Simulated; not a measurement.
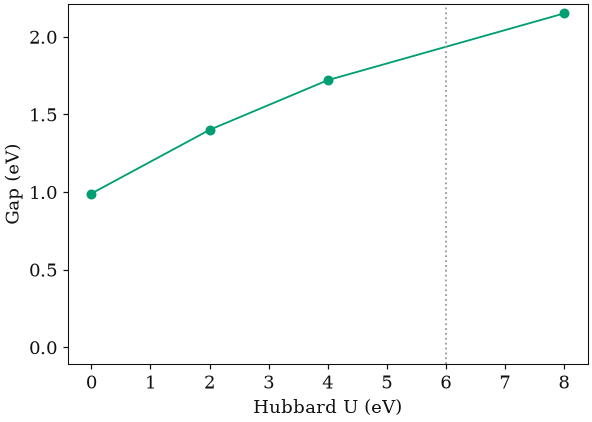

Band gap on the k mesh against U. One run is left out (dotted line).

System: wurtzite CuI, space group P6_3mc (No. 186), 4 atoms in the cell; a = 4.310 Å, c = 7.090 Å (hexagonal axes). A Hubbard U on Cu d is varied. Level of theory: PBEsol, all-electron LAPW, no spin polarisation, no spin-orbit coupling, 7×7×4 k mesh in the self-consistent step.

| U (eV) | gap (eV) |
| --- | --- |
| 0 | 0.99 |
| 2 | 1.40 |
| 4 | 1.72 |
| 8 | 2.15 |

Q: Estimate the gap at U = 6 eV.

A: A parabola through the gapped points gives 1.97 eV; the run gives 1.96 eV.

The gap goes from 0.99 eV at U = 0 eV to 2.15 eV at U = 8 eV. For each eV of U it grows by 0.20 eV at first and by 0.09 eV at the end.

Spin-orbit coupling is left out, which matters for I. The usual form of CuI is zincblende. U is the effective U less J, on atomic orbitals that reach past the spheres. LDA, GGA and most meta-GGA functionals understate gaps. The size of a U depends on the program's projectors, so values don't carry over to other programs.

Timing: 5 timed runs behind this (inputs of 4 atoms) needed 46 to 48 s of wall time each (median 47 s), on 2 threads of Arm Neoverse V1. Launch command: `dft run input.yaml --threads 2 --pin off --max-ram 8192MiB --backend cpu --events-out ev --progress --plain --runs-dir out`. The hosts were shared, and the program was a development build.
